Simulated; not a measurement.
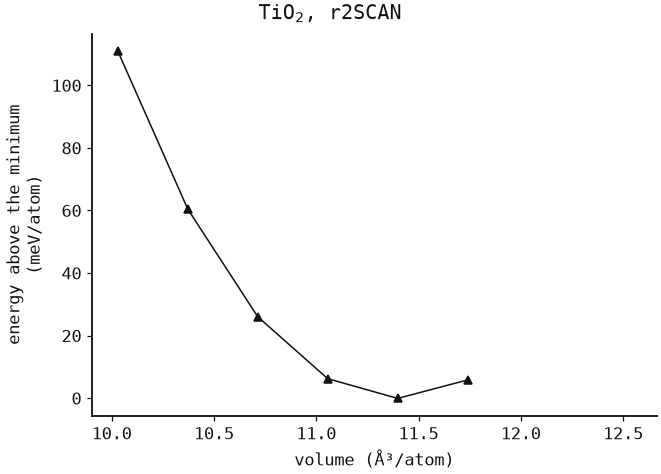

The figure shows the energy above the minimum against volume for TiO₂, space group I4_1/amd (No. 141).

The given structure:
```xyz
6
Lattice="2.6712 -2.6713 -0.0202 2.6712 2.6713 -0.0202 -2.6353 0.0000 4.8120" Properties=species:S:1:pos:R:3 pbc="T T T"
Ti    2.0123    2.0036    1.1828
Ti    0.6947   -2.0036    3.5889
O    -0.6440   -0.6679    3.1895
O     3.3510    0.6679    1.5823
O     2.0333   -0.6679    3.9883
O     0.6736    0.6679    0.7834
```

Method: third-order Birch-Murnaghan fit to density functional energies at scaled volumes of the given relaxed cell, shape and atoms relaxed at each volume; energies count from the fitted minimum; plane waves with PAW datasets, Γ-centred k mesh. Level: r2SCAN, no spin polarisation.

```tsv
setting	value
wave cutoff	500 eV
k mesh	8×8×6
occupations	Gaussian
smearing width	0.02 eV
```

The points at volume 12.082 Å³/atom and 12.538 Å³/atom are left out of the plot. What values does the calculation give there?

```tsv
volume (Å³/atom)	energy above the minimum (meV/atom)
12.082	22.5
12.538	59.5
```

Wall time of the runs with 6 atoms in the input, where recorded: r2SCAN fixed-volume relaxation (7 runs), 53 s to 3.4 min each; r2SCAN cell relaxation, 4.1 min. They ran on one thread of Intel Xeon 6975P-C (Granite Rapids) or Intel Xeon at 2.7 GHz. The times give a sense of scale, and aren't a controlled comparison. The hosts were shared, and the program was a development build.
